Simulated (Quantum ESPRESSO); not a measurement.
## Geometry relaxation of SiC (part 4 of 4)

SiC (P6₃mc, 4 atoms in the cell); Kohn-Sham DFT of a periodic cell, optB86b-vdW, GBRV 1.5 PBE, no spin polarisation (Quantum ESPRESSO 7.5); cutoff 612.26 eV, 10×10×5 k-mesh, fermi-dirac of 0.025 eV. The structure derives from an entry of the Crystallography Open Database. The geometry was changed: volume scaled by 1.15.

Geometry of the input (Å; fractional positions):
```
3.2227  0.0000  0.0000
-1.6113  2.7909  0.0000
0.0000  0.0000  5.2887
Si 0.6667  0.3333  0.5000
Si 0.3333  0.6667  0.0000
C  0.6667  0.3333  0.8850
C  0.3333  0.6667  0.3850
```

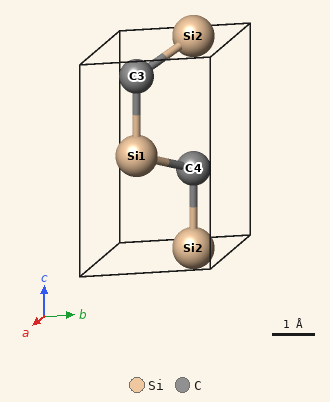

The geometry at step 2 of the log (ball-and-stick view of the cell of the calculation, seen slightly off an axis; atoms are numbered from 1 in the order of the input).

### Trajectory as extended XYZ (Å, eV, eV/Å), 4 frames, from step=0 to step=3
```
4
Lattice="3.2227 0.0000 0.0000 -1.6113 2.7909 0.0000 0.0000 0.0000 5.2887" Properties=species:S:1:pos:R:3:forces:R:3 step=0 energy=-575.40707
Si    1.6113    0.9303    2.6444    0.0000   0.0000   0.5734
Si    0.0000    1.8606    0.0000    0.0000   0.0000   0.5734
C     1.6113    0.9303    4.6805    0.0000   0.0000  -0.5734
C     0.0000    1.8606    2.0362    0.0000   0.0000  -0.5734
4
Lattice="3.2227 0.0000 0.0000 -1.6113 2.7909 0.0000 0.0000 0.0000 5.2887" Properties=species:S:1:pos:R:3:forces:R:3 step=1 energy=-575.42788
Si    1.6113    0.9303    2.6562    0.0000   0.0000   0.3037
Si    0.0000    1.8606    0.0118    0.0000   0.0000   0.3037
C     1.6113    0.9303    4.6687    0.0000   0.0000  -0.3037
C     0.0000    1.8606    2.0244    0.0000   0.0000  -0.3037
4
Lattice="3.2227 0.0000 0.0000 -1.6113 2.7909 0.0000 0.0000 0.0000 5.2887" Properties=species:S:1:pos:R:3:forces:R:3 step=2 energy=-575.43526
Si    1.6113    0.9303    2.6692    0.0000   0.0000  -0.0254
Si    0.0000    1.8606    0.0248    0.0000   0.0000  -0.0254
C     1.6113    0.9303    4.6558    0.0000   0.0000   0.0254
C     0.0000    1.8606    2.0114    0.0000   0.0000   0.0254
4
Lattice="3.2227 0.0000 0.0000 -1.6113 2.7909 0.0000 0.0000 0.0000 5.2887" Properties=species:S:1:pos:R:3:forces:R:3 step=3 energy=-575.43531
Si    1.6113    0.9303    2.6681    0.0000   0.0000   0.0013
Si    0.0000    1.8606    0.0238    0.0000   0.0000   0.0013
C     1.6113    0.9303    4.6568    0.0000   0.0000  -0.0013
C     0.0000    1.8606    2.0124    0.0000   0.0000  -0.0013
```

### Summary

| quantity | value |
| --- | --- |
| outcome | converged |
| space group (tolerance 0.01 Å) | P6₃mc (186) |
| electrons treated | 16 |
| free energy | −575.4353 eV |
| Fermi energy | 8.642 eV |
| gap on the k-point mesh | 2.57 eV |
| final volume | 47.57 Å³ |
| largest force (length of the vector) at the end | 0.001 eV/Å |
| final cell | a = 3.223 Å, b = 3.223 Å, c = 5.289 Å, α = 90.00°, β = 90.00°, γ = 120.00° |
| hardware | 1 thread of Arm Neoverse V1, 24 GiB of memory available, shared host |
| wall time | 1.8 min |
| peak memory | 0.19 GiB |

Further notes kept with the run: potentials made for another functional. Points of doubt noted for this run: potentials made for another functional.
